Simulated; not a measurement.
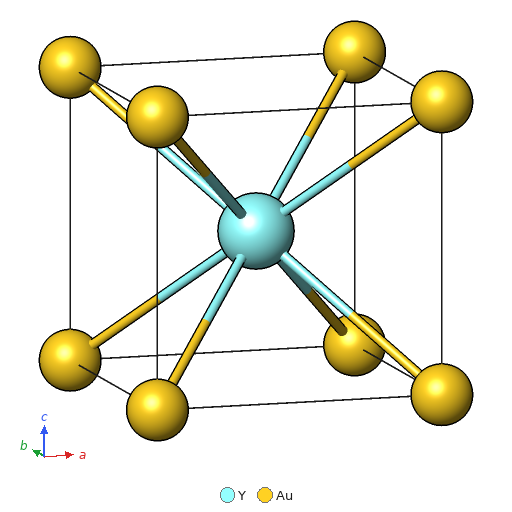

System: YAu, space group Pm-3m (No. 221). The picture shows the cell.

The given structure:
```yaml
crystal:
  lattice:
    - [3.55900, 0.00000, 0.00000]
    - [0.00000, 3.55900, 0.00000]
    - [0.00000, 0.00000, 3.55900]
  atoms:
    - { symbol: Y, position: [0.50000, 0.50000, 0.50000] }
    - { symbol: Au, position: [0.00000, 0.00000, 0.00000] }
```

How it was computed, with an electronic-structure code: all atoms of one element of a crystal moved along a line, all else fixed, by plane-wave density functional theory with PAW datasets, free energies less that of the undisturbed cell; scalar-relativistic. Level: r2SCAN, no spin polarisation.

wave cutoff 500 eV; k mesh 14×14×14; occupations Gaussian; smearing width 0.15 eV; k shift (0, 0, 0) (mesh steps); start as given; moved element Au; direction (−0.5774, −0.5774, −0.5774) (Cartesian unit vector).

The points at displacement −0.075, −0.025, 0.05 and 0.1 follow from computed ones by symmetry.

Predict the energy change and force along the direction (sum over moved atoms) against displacement. The displacement takes the values −0.1000, −0.0750, −0.0500, −0.0250, 0.0000, 0.0125, 0.0250, 0.0375, 0.0500, 0.0625, 0.0750, 0.0875, 0.1000 Å.

The energy change is 0.0129 eV/cell at displacement −0.1000 Å and 0.0129 eV/cell at 0.1000 Å; the lowest computed point is at displacement 0.0000 Å (0.0000 eV/cell). The force along the direction (sum over moved atoms) falls from 0.2624 eV/Å at displacement −0.1000 Å to −0.2624 eV/Å at 0.1000 Å, and changes sign near 0.000 Å. The harmonic force constant k (E = k x²/2 near the start) is 2.55 eV/Å².

```json
{"displacement (Å)": "-0.1000", "energy change (eV/cell)": "0.0129", "force along the direction (sum over moved atoms) (eV/Å)": "0.2624"}
{"displacement (Å)": "-0.0750", "energy change (eV/cell)": "0.0072", "force along the direction (sum over moved atoms) (eV/Å)": "0.1943"}
{"displacement (Å)": "-0.0500", "energy change (eV/cell)": "0.0032", "force along the direction (sum over moved atoms) (eV/Å)": "0.1283"}
{"displacement (Å)": "-0.0250", "energy change (eV/cell)": "0.0008", "force along the direction (sum over moved atoms) (eV/Å)": "0.0639"}
{"displacement (Å)": "0.0000", "energy change (eV/cell)": "0.0000", "force along the direction (sum over moved atoms) (eV/Å)": "0.0000"}
{"displacement (Å)": "0.0125", "energy change (eV/cell)": "0.0002", "force along the direction (sum over moved atoms) (eV/Å)": "-0.0319"}
{"displacement (Å)": "0.0250", "energy change (eV/cell)": "0.0008", "force along the direction (sum over moved atoms) (eV/Å)": "-0.0639"}
{"displacement (Å)": "0.0375", "energy change (eV/cell)": "0.0018", "force along the direction (sum over moved atoms) (eV/Å)": "-0.0960"}
{"displacement (Å)": "0.0500", "energy change (eV/cell)": "0.0032", "force along the direction (sum over moved atoms) (eV/Å)": "-0.1283"}
{"displacement (Å)": "0.0625", "energy change (eV/cell)": "0.0050", "force along the direction (sum over moved atoms) (eV/Å)": "-0.1611"}
{"displacement (Å)": "0.0750", "energy change (eV/cell)": "0.0072", "force along the direction (sum over moved atoms) (eV/Å)": "-0.1943"}
{"displacement (Å)": "0.0875", "energy change (eV/cell)": "0.0099", "force along the direction (sum over moved atoms) (eV/Å)": "-0.2281"}
{"displacement (Å)": "0.1000", "energy change (eV/cell)": "0.0129", "force along the direction (sum over moved atoms) (eV/Å)": "-0.2624"}
```

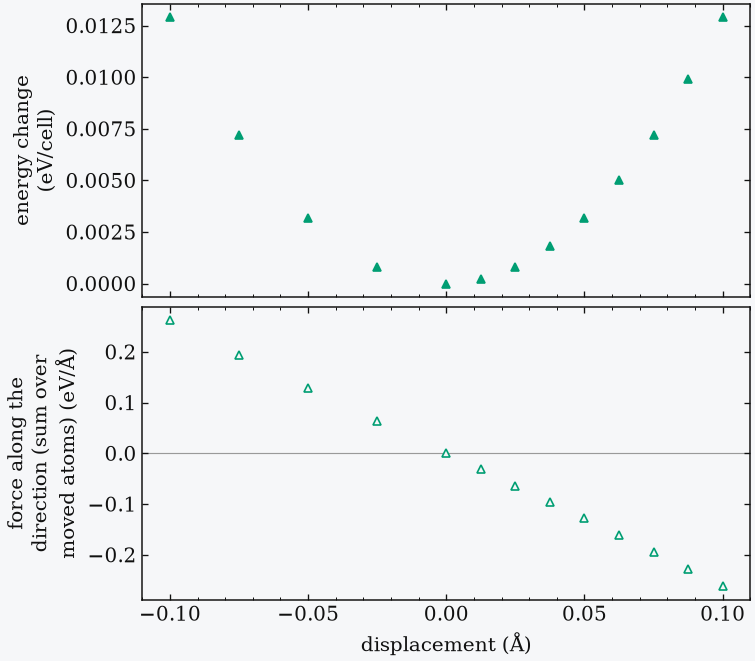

Note: reference crystal is not relaxed.

Cost: 9 of the runs behind this (r2SCAN single point; inputs of 2 atoms) took 14 to 52 s of wall time each (median 42 s), on one thread of Arm Neoverse V2. Launch command: `dft run input.yaml --threads 1 --pin off --max-ram 2560MiB --backend cpu --events-out ev --progress --plain --runs-dir out`. The hosts were shared with other jobs. The program was a development build.
